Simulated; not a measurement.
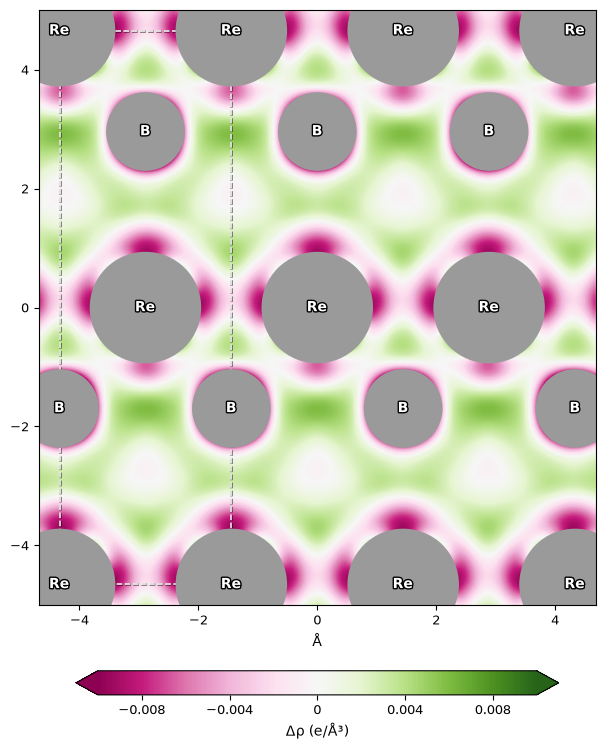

Re3B: difference of two self-consistent densities at the same geometry, ρ(r2SCAN) − ρ(PBE), on the (001) plane of the conventional cell. Grey discs cover the cores, where the PAW densities can't be compared. Cores are masked to 0.9 Å (Re) and 0.7 Å (B).

Space group Cmcm; not relaxed (largest force 0.4 eV/Å). Spin-orbit coupling, left out here, splits and shifts the levels of such heavy elements, by tenths of an eV up to several eV.

Both runs: unnamed code, scalar-relativistic, plane waves and PAW, same cutoff, k-points and PAW files (made with PBE).

### How does the change of level move the electrons?

Against PBE, and outside the masked cores, the largest gain, 0.006 e/Å³, lies 1.4 Å from a boron nucleus and 1.6 Å from a rhenium one, and the largest loss lies at the edge of the masked core of Re.
Bader charges are Re +0.18 and B −0.54 e with PBE and Re +0.20 and B −0.59 e with r2SCAN. Among metals such charges hang on how the charge between the atoms is shared out.
At this volume the pressure is 9 GPa with PBE and 3 GPa with r2SCAN.

Cost: of two timed runs behind this (inputs of 8 atoms), the shorter took 2.4 min of wall time and the longer 3.1 min, on 2 threads of Arm Neoverse N1. Launch command: `dft run input.yaml --threads 2 --pin off --max-ram 4096MiB --backend cpu --events-out ev --progress --plain --runs-dir out`. The hosts were shared, and the program was a development build.
